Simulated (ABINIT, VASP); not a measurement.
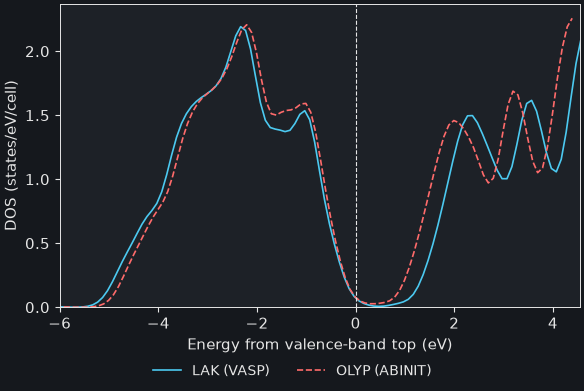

Total densities of states of rocksalt PbSe, space group Fm-3m (No. 225), 2 atoms in the primitive cell (cubic a = 6.121 Å), by two methods on the same cell. The DOS curves are built from the levels of the k mesh with Gaussians 0.55 eV wide, which also blur the band edges; ripples of that width can come from the mesh. Each is counted from its own valence-band top.

> What changes from one method to the other?

LAK (VASP) gives a gap of 0.94 eV and OLYP (ABINIT) gives a gap of 0.58 eV.

Settings. LAK (VASP): VASP PAW PBE potentials, release 64 (Pb_d, Se), no spin polarisation, no spin-orbit coupling, 8×8×8 k mesh, 520 eV cutoff, Fermi-Dirac smearing of 0.05 eV (VASP 6.6.1). OLYP (ABINIT): JTH PAW PBE v2.0, no spin polarisation, no spin-orbit coupling, 8×8×8 k mesh, 463 eV cutoff, Fermi-Dirac smearing of 0.05 eV (ABINIT).

Gaps are the smallest over all k points computed. The two runs differ in program as well. The PAW data sets were made with another functional. Spin-orbit coupling is left out, which matters for Pb and Se. The cell is at 6 GPa in LAK.

Wall times: OLYP band structure in ABINIT, 1.7 min on one thread of Arm Neoverse V1. The hosts were shared with other jobs, which can slow a run.
